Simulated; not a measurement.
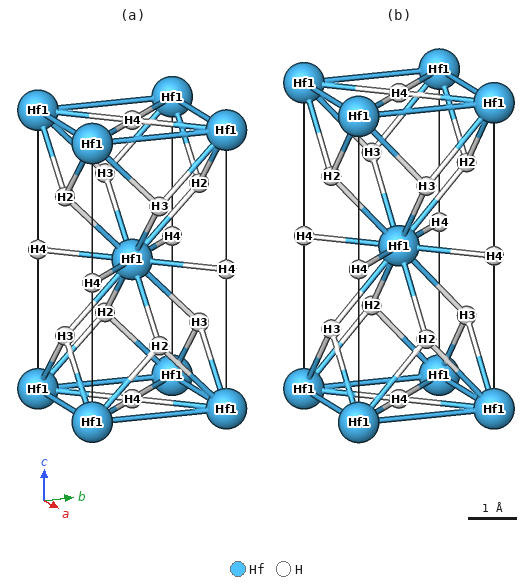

Left: a symmetric starting cell of HfH3. Right: the same structure after one change, at the same scale. A ball-and-stick model of the conventional cell (2 times the calculation's cell), seen slightly off an axis. Lengths and directions refer to the drawn axes.

Level of theory: DFT PBEsol, scalar-relativistic, plane waves, PAW. Settings: plane-wave cutoff 420 eV; k-point mesh 20 × 20 × 20; occupations gaussian; smearing width 0.1 eV; no spin polarisation.

Q: Which change leads from the left to the right?

A: The cell is strained by +9.9 % along c and +0.9 % across it (volume +11.7 %), the atoms keeping their fractional coordinates. No relaxation follows. The starting cell wasn't computed here and needn't be at equilibrium, so the pressure needn't be due to the change alone.

Q: How do the computed properties respond?

A: The pressure is −13.5 GPa (not all of it need come from the change, since the unchanged cell can be under pressure at this level too). The principal stresses (compression positive) are −22.9 GPa along c and −8.9 GPa across it. All forces vanish by symmetry. Near-neighbour distances before and after: H–Hf 2.154 → 2.177 to 2.269 Å, Hf–Hf 3.053 → 3.079 Å. The space group stays I4/mmm (No. 139).

Cost: the PBEsol single point behind this (4 atoms in its input) needed 66 s (wall time) on one thread (processor not recorded). Launch command: `dft run input.yaml --threads 1 --pin off --max-ram 1331MiB --backend cpu --events-out ev --progress --plain --runs-dir out`. The program was a development build.
